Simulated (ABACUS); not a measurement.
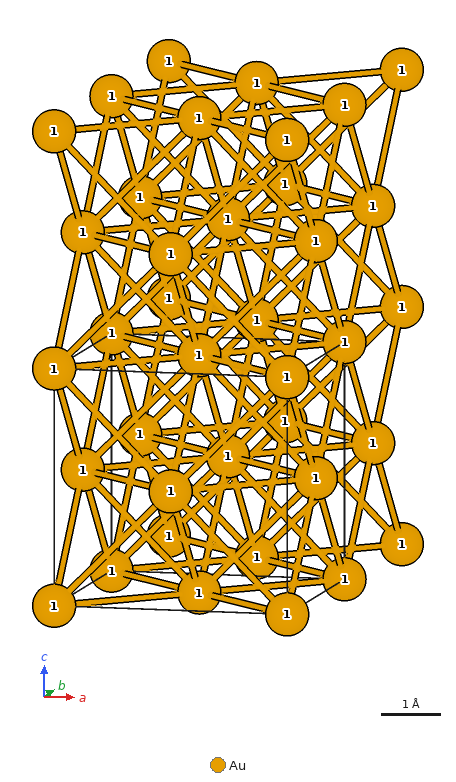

*The structure (ball-and-stick view of the cell 4 times as large as that of the calculation, set on its symmetry axes, repeated 1 × 2 × 2, seen slightly off an axis; atoms are numbered from 1 in the order of the input).*

Near neighbours in the crystal (not all of them lie inside the picture): Au has 12 Au at 2.88 Å.

**Electronic-structure run, with input and output: Au**

Au (Fm-3m, 1 atom in the cell), computed with Kohn-Sham DFT of a periodic cell, BLYP, PseudoDojo NC SR 0.5 PBE stringent, no spin polarisation (ABACUS 3.10.1).

The structure derives from an entry of the Crystallography Open Database. It belongs to a series of runs on one base structure; here: bands on the converged density.

### Input
```
INPUT_PARAMETERS
suffix              Au
calculation         nscf
basis_type          lcao
pseudo_dir          ./
orbital_dir         ./
symmetry            -1
dft_functional      GGA_X_B88+GGA_C_LYP
ecutwfc             100.0
pseudo_rcut         10
nspin               1
nbands              20
ks_solver           genelpa
smearing_method     fd
smearing_sigma      0.00367493
scf_thr             1e-07
scf_nmax            100
mixing_type         broyden
mixing_beta         0.7
init_chg            file
out_band            1
```

### File STRU
```
ATOMIC_SPECIES
Au 196.9666 Au.upf

NUMERICAL_ORBITAL
Au_confined-atom_7au_3s2p2d1f.orb

LATTICE_CONSTANT
1.8897261246

LATTICE_VECTORS
2.8779246000 0.0000000000 0.0000000000
1.4389623000 2.4923558138 0.0000000000
1.4389623000 0.8307852713 2.3498155961

ATOMIC_POSITIONS
Direct

Au
0.0
1
0.0000000000 0.0000000000 0.0000000000 1 1 1
```

### File KPT
```
K_POINTS
12
Line
0.00000000 0.00000000 0.00000000 10 // G
0.50000000 0.00000000 0.50000000 10 // X
0.50000000 0.25000000 0.75000000 10 // W
0.37500000 0.37500000 0.75000000 10 // K
0.00000000 0.00000000 0.00000000 10 // G
0.50000000 0.50000000 0.50000000 10 // L
0.62500000 0.25000000 0.62500000 10 // U
0.50000000 0.25000000 0.75000000 10 // W
0.50000000 0.50000000 0.50000000 10 // L
0.37500000 0.37500000 0.75000000 1 // K
0.62500000 0.25000000 0.62500000 10 // U
0.50000000 0.00000000 0.50000000 1 // X
```

Command:
```bash
OMP_NUM_THREADS=1 mpirun -np 4 abacus > log
```

### What the program printed
```
ABACUS v3.10.1

               Atomic-orbital Based Ab-initio Computation at UStc

 ------------------------------------------------------------------------------------

 READING GENERAL INFORMATION
                           global_out_dir = OUT.Au/
                           global_in_card = INPUT
                               pseudo_dir = ./
                              orbital_dir = ./
                                    DSIZE = 4
                                    GSIZE = 1

 READING UNITCELL INFORMATION
                                    ntype = 1
                  lattice constant (Bohr) = 1.88973
              lattice constant (Angstrom) = 1

 READING ATOM TYPE 1
                               atom label = Au
                      L=0, number of zeta = 3
                      L=1, number of zeta = 2
                      L=2, number of zeta = 2
                      L=3, number of zeta = 1
             number of atom for this type = 1

                        TOTAL ATOM NUMBER = 1
DIRECT COORDINATES
    atom                   x                   y                   z     mag                  vx                  vy                  vz
taud_Au1            0.0000000000        0.0000000000        0.0000000000  0.0000        0.0000000000        0.0000000000        0.0000000000

                          Volume (Bohr^3) = 113.742
                             Volume (A^3) = 16.8548

 Lattice vectors: (Cartesian coordinate: in unit of a_0)
             +2.87792                  +0                  +0
             +1.43896            +2.49236                  +0
             +1.43896           +0.830785            +2.34982
 Reciprocal vectors: (Cartesian coordinate: in unit of 2 pi/a_0)
            +0.347473           -0.200613           -0.141855
                   -0           +0.401227           -0.141855
                   +0                  -0           +0.425565
 The esolver type has been set to : ksdft_lcao

                PAO radial cut off (Bohr) = 10

 Read in pseudopotential file is Au.upf
                     pseudopotential type = NC
          exchange-correlation functional = PBE
                 nonlocal core correction = 1
                        valence electrons = 19
                                     lmax = 3
                           number of zeta = 4
                     number of projectors = 7
                           L of projector = 0
                           L of projector = 0
                           L of projector = 1
                           L of projector = 1
                           L of projector = 2
                           L of projector = 2
                           L of projector = 3
 XC functional updated to : GGA_X_B88+GGA_C_LYP
          exchange-correlation functional = GGA_X_B88+GGA_C_LYP
     initial pseudo atomic orbital number = 10

 SETUP THE ELECTRONS NUMBER
            electron number of element Au = 19
      total electron number of element Au = 19
            AUTOSET number of electrons:  = 19
                           occupied bands = 10
                                   NLOCAL = 26
                                   NBANDS = 20
                                   NBANDS = 20
                                   NLOCAL = 26

%%%%%%%%%%%%%%%%%%%%%%%%%%%%%%%%%%%%%%%%%%%%%%%%%%%%%%%%%%%%%%%%%%%%%%%%%%%%%%%%%%%%%%%%%%%%%%%%%%%%%%%%%%
 Warning: the number of valence electrons in pseudopotential > 11 for Au: [Xe] 4f14 5d10 6s1
 Pseudopotentials with additional electrons can yield (more) accurate outcomes, but may be less efficient.
 If you're confident that your chosen pseudopotential is appropriate, you can safely ignore this warning.
%%%%%%%%%%%%%%%%%%%%%%%%%%%%%%%%%%%%%%%%%%%%%%%%%%%%%%%%%%%%%%%%%%%%%%%%%%%%%%%%%%%%%%%%%%%%%%%%%%%%%%%%%%

 SETUP THE PLANE WAVE BASIS
 energy cutoff for charge/potential (unit:Ry) = 400
            fft grid for charge/potential = [ 36, 36, 36 ]
                        fft grid division = [ 3, 3, 3 ]
        big fft grid for charge/potential = [ 12, 12, 12 ]
                                     nbxx = 432
                                     nrxx = 11664

 SETUP PLANE WAVES FOR CHARGE/POTENTIAL
                    number of plane waves = 15353
                         number of sticks = 817

 PARALLEL PW FOR CHARGE/POTENTIAL
     PROC   COLUMNS(POT)             PW
        1            205           3839
        2            204           3838
        3            204           3839
        4            204           3837
 --------------- sum -------------------
        4            817          15353
                            number of |g| = 201
                                  max |g| = 35.9797
                                  min |g| = 0.181106

----------- Double Check Mixing Parameters Begin ------------
mixing_type: broyden
mixing_beta: 0.7
mixing_gg0: 1
mixing_gg0_min: 0.1
mixing_ndim: 8
----------- Double Check Mixing Parameters End ------------

 SETUP K-POINTS
                                    nspin = 1
                                   nkstot = 102
K-POINTS DIRECT COORDINATES
 KPOINTS    DIRECT_X    DIRECT_Y    DIRECT_Z  WEIGHT
       1  0.00000000  0.00000000  0.00000000  1.0000
       2  0.05000000  0.00000000  0.05000000  1.0000
       3  0.10000000  0.00000000  0.10000000  1.0000
       4  0.15000000  0.00000000  0.15000000  1.0000
       5  0.20000000  0.00000000  0.20000000  1.0000
       6  0.25000000  0.00000000  0.25000000  1.0000
       7  0.30000000  0.00000000  0.30000000  1.0000
       8  0.35000000  0.00000000  0.35000000  1.0000
       9  0.40000000  0.00000000  0.40000000  1.0000
      10  0.45000000  0.00000000  0.45000000  1.0000
      11  0.50000000  0.00000000  0.50000000  1.0000
      12  0.50000000  0.02500000  0.52500000  1.0000
      13  0.50000000  0.05000000  0.55000000  1.0000
      14  0.50000000  0.07500000  0.57500000  1.0000
      15  0.50000000  0.10000000  0.60000000  1.0000
      16  0.50000000  0.12500000  0.62500000  1.0000
      17  0.50000000  0.15000000  0.65000000  1.0000
      18  0.50000000  0.17500000  0.67500000  1.0000
      19  0.50000000  0.20000000  0.70000000  1.0000
      20  0.50000000  0.22500000  0.72500000  1.0000
      21  0.50000000  0.25000000  0.75000000  1.0000
      22  0.48750000  0.26250000  0.75000000  1.0000
      23  0.47500000  0.27500000  0.75000000  1.0000
      24  0.46250000  0.28750000  0.75000000  1.0000
      25  0.45000000  0.30000000  0.75000000  1.0000
      26  0.43750000  0.31250000  0.75000000  1.0000
      27  0.42500000  0.32500000  0.75000000  1.0000
      28  0.41250000  0.33750000  0.75000000  1.0000
      29  0.40000000  0.35000000  0.75000000  1.0000
      30  0.38750000  0.36250000  0.75000000  1.0000
[... 72 further k points ...]

           k-point number in this process = 102
       minimum distributed K point number = 102

[... K-POINTS CARTESIAN COORDINATES: 102 rows ...]

[... K-POINTS DIRECT COORDINATES: 102 rows ...]

 SETUP PLANE WAVES FOR WAVE FUNCTIONS
     energy cutoff for wavefunc (unit:Ry) = 100
              fft grid for wave functions = [ 36, 36, 36 ]
                    number of plane waves = 2445
                         number of sticks = 241

 PARALLEL PW FOR WAVE FUNCTIONS
     PROC   COLUMNS(POT)             PW
        1             60            611
        2             61            613
        3             60            611
        4             60            610
 --------------- sum -------------------
        4            241           2445

 SET NONLOCAL PSEUDOPOTENTIAL PROJECTORS
 max number of nonlocal projetors among all species is 7

 -------------------------------------------
 NONSELF-CONSISTENT
 -------------------------------------------

 SETUP SEARCHING RADIUS FOR PROGRAM TO SEARCH ADJACENT ATOMS
                  longest orb rcut (Bohr) = 7
   longest nonlocal projector rcut (Bohr) = 1.62
                     search radius (Bohr) = 17.2
              searching radius is (Bohr)) = 17.2
         searching radius unit is (Bohr)) = 1.89
                         PeriodicBoundary = 1
                        Radius(unit:lat0) = 9.12
                                   glayer = [ 5, 5, 5 ]
                             glayer_minus = [ 4, 4, 4 ]

Find the coordinate range of the input atom(unit:lat0).
                                  min_tau = [ -23, -13.3, -9.4 ]
                                  max_tau = [ 23, 13.3, 9.4 ]
                                BoxNumber = [ 9, 9, 9 ]

 SETUP EXTENDED REAL SPACE GRID FOR GRID INTEGRATION
                          real space grid = [ 36, 36, 36 ]
                 big cell numbers in grid = [ 12, 12, 12 ]
             meshcell numbers in big cell = [ 3, 3, 3 ]
                        extended fft grid = [ 19, 19, 19 ]
                dimension of extened grid = [ 51, 51, 51 ]
                            UnitCellTotal = 125
              Atom number in sub-FFT-grid = 1
    Local orbitals number in sub-FFT-grid = 26
                                ParaV.nnr = 15717
                                 init_chg = file
 try to read charge from file
 Read in the charge density: OUT.Au//Au-CHARGE-DENSITY.restart

 LCAO ALGORITHM --------------- ION=   1  ELEC=   1--------------------------------
[... levels at 102 k points of this process ...]

 Density error is 0.00000000000
----------------------------------------------------------
     Energy           Rydberg                 eV
----------------------------------------------------------
 E_KohnSham     -295.8456291565      -4025.1862849227
 E_KS(sigma->0) -295.8455364371      -4025.1850234118
 E_Harris       -295.8456291565      -4025.1862849227
 E_band         -13.9604901173       -189.9422124680
 E_one_elec     -80.7005489432       -1097.9872973558
 E_Hartree      51.8111544301        704.9269202070
 E_xc           -51.7570729718       -704.1911042183
 E_Ewald        -215.1989762329      -2927.9322805338
 E_entropy(-TS) -0.0001854386        -0.0025230217
 E_descf        0.0000000000         0.0000000000
 E_exx          0.0000000000         0.0000000000
 E_Fermi        1.7380233010         23.6470201500
----------------------------------------------------------

 charge density convergence is achieved
 final etot is -4025.1862849 eV
 EFERMI = 23.647020150 eV

 STATE ENERGY(eV) AND OCCUPATIONS    NSPIN == 1
 1/102 kpoint (Cartesian) = 0.0000 0.0000 0.0000 (481 pws)
       1       -84.1403      0.0196078
       2       -35.3736      0.0196078
       3       -35.3736      0.0196078
       4       -35.3736      0.0196078
       5        11.6270      0.0196078
       6        16.7233      0.0196078
       7        16.7233      0.0196078
       8        16.7233      0.0196078
       9        18.2625      0.0196078
      10        18.2625      0.0196078
      11        36.4592        0.00000
      12        40.3966        0.00000
      13        40.3966        0.00000
      14        40.3966        0.00000
      15        51.4827        0.00000
      16        51.4827        0.00000
      17        51.4827        0.00000
      18        51.9995        0.00000
      19        51.9995        0.00000
      20        51.9995        0.00000

 2/102 kpoint (Cartesian) = 0.017374 -0.010031 0.014186 (482 pws)
       1       -84.1399      0.0196078
       2       -35.3791      0.0196078
       3       -35.3758      0.0196078
       4       -35.3758      0.0196078
       5        11.7458      0.0196078
       6        16.6624      0.0196078
       7        16.7766      0.0196078
       8        16.7766      0.0196078
       9        18.1961      0.0196078
      10        18.2884      0.0196078
      11        36.6100        0.00000
      12        40.1857        0.00000
      13        40.3325        0.00000
      14        40.3325        0.00000
      15        49.6471        0.00000
      16        49.6471        0.00000
      17        50.4129        0.00000
      18        52.1340        0.00000
      19        53.6111        0.00000
      20        53.9925        0.00000

 3/102 kpoint (Cartesian) = 0.034747 -0.020061 0.028371 (483 pws)
       1       -84.1387      0.0196078
       2       -35.3950      0.0196078
       3       -35.3821      0.0196078
       4       -35.3821      0.0196078
       5        12.0957      0.0196078
       6        16.4895      0.0196078
       7        16.9351      0.0196078
       8        16.9351      0.0196078
       9        18.0106      0.0196078
      10        18.3645      0.0196078
      11        37.0447        0.00000
      12        39.6732        0.00000
      13        40.0355        0.00000
      14        40.0355        0.00000
      15        47.8375        0.00000
      16        48.0761        0.00000
      17        48.0761        0.00000
      18        52.5213        0.00000
      19        55.3311        0.00000
      20        56.0886        0.00000

 4/102 kpoint (Cartesian) = 0.052121 -0.030092 0.042557 (487 pws)
       1       -84.1369      0.0196078
       2       -35.4196      0.0196078
       3       -35.3919      0.0196078
       4       -35.3919      0.0196078
       5        12.6532      0.0196078
       6        16.2307      0.0196078
       7        17.1946      0.0196078
       8        17.1946      0.0196078
       9        17.7497      0.0196078
      10        18.4855      0.0196078
      11        37.7129        0.00000
      12        39.1075        0.00000
      13        39.2807        0.00000
      14        39.2807        0.00000
      15        44.7493        0.00000
      16        47.3599        0.00000
      17        47.3599        0.00000
      18        53.1220        0.00000
      19        57.8321        0.00000
      20        57.8321        0.00000

 5/102 kpoint (Cartesian) = 0.069495 -0.040123 0.056742 (489 pws)
       1       -84.1345      0.0196078
       2       -35.4503      0.0196078
       3       -35.4042      0.0196078
       4       -35.4042      0.0196078
       5        13.3604      0.0196078
       6        15.9210      0.0196078
       7        17.5019      0.0196078
       8        17.5463      0.0196078
       9        17.5463      0.0196078
      10        18.6419      0.0196078
      11        38.0332        0.00000
      12        38.0332        0.00000
      13        38.5401        0.00000
      14        38.6736        0.00000
      15        41.6471        0.00000
      16        47.6182        0.00000
      17        47.6182        0.00000
      18        53.8945        0.00000
      19        55.5427        0.00000
      20        59.1441        0.00000

 6/102 kpoint (Cartesian) = 0.086868 -0.050153 0.070928 (489 pws)
       1       -84.1320      0.0196078
       2       -35.4841      0.0196078
       3       -35.4179      0.0196078
       4       -35.4179      0.0196078
       5        14.0755      0.0196078
       6        15.5966      0.0196078
       7        17.4444      0.0196078
       8        17.9750      0.0196078
       9        17.9750      0.0196078
      10        18.8206      0.0196078
      11        36.5327        0.00000
      12        36.5327        0.00000
      13        38.1759        0.00000
      14        38.9252        0.00000
      15        39.4367        0.00000
      16        48.6625        0.00000
      17        48.6625        0.00000
      18        53.4962        0.00000
      19        54.8037        0.00000
      20        60.0949        0.00000

[... levels at 96 further k points ...]

 --------------------------------------------
 !FINAL_ETOT_IS -4025.186284922697 eV
 --------------------------------------------

 Output bands in file: OUT.Au/BANDS_1.dat
```

### Standard output
```
ABACUS v3.10.1

               Atomic-orbital Based Ab-initio Computation at UStc

 dft_functional readin is: GGA_X_B88+GGA_C_LYP
 dft_functional in pseudopot file is: PBE
 Please make sure this is what you need

%%%%%%%%%%%%%%%%%%%%%%%%%%%%%%%%%%%%%%%%%%%%%%%%%%%%%%%%%%%%%%%%%%%%%%%%%%%%%%%%%%%%%%%%%%%%%%%%%%%%%%%%%
 Warning: the number of valence electrons in pseudopotential > 11 for Au: [Xe] 4f14 5d10 6s1
 Pseudopotentials with additional electrons can yield (more) accurate outcomes, but may be less efficient.
 If you're confident that your chosen pseudopotential is appropriate, you can safely ignore this warning.
%%%%%%%%%%%%%%%%%%%%%%%%%%%%%%%%%%%%%%%%%%%%%%%%%%%%%%%%%%%%%%%%%%%%%%%%%%%%%%%%%%%%%%%%%%%%%%%%%%%%%%%%%

 UNIFORM GRID DIM        : 36 * 36 * 36
 UNIFORM GRID DIM(BIG)   : 12 * 12 * 12
func,idGGA_X_B88 106
func,idGGA_C_LYP 131
 ---------------------------------------------------------
 ---------------------------------------------------------
 SPIN    KPOINTS         PROCESSORS  THREADS     NBASE
 1       102             4           4           26
 ---------------------------------------------------------
 Use Systematically Improvable Atomic bases
 ---------------------------------------------------------
 ELEMENT ORBITALS        NBASE       NATOM       XC
 Au      3s2p2d1f-7au    26          1
 ---------------------------------------------------------
 Initial plane wave basis and FFT box
 ---------------------------------------------------------
 -------------------------------------------
 NONSELF-CONSISTENT :
 -------------------------------------------
 START CHARGE      : file
 ITER       ETOT/eV          EDIFF/eV         DRHO     TIME/s
 GE1     -4.02518628e+03   0.00000000e+00   0.0000e+00   0.33
```

### Results in brief

| quantity | value |
| --- | --- |
| outcome | converged |
| space group (tolerance 0.01 Å) | Fm-3m (225) |
| electrons treated | 19 |
| Fermi energy of the self-consistent step | 21.537 eV |
| hardware | 4 threads of Intel Xeon (Granite Rapids), 16 GiB of memory available, shared host |
| wall time | 0.85 s (CPU time 2.7 s) |
| peak memory | 0.36 GiB |

### Notes

Points of doubt noted for this run: home made orbitals. Spin–orbit coupling is left out, which matters for Au.
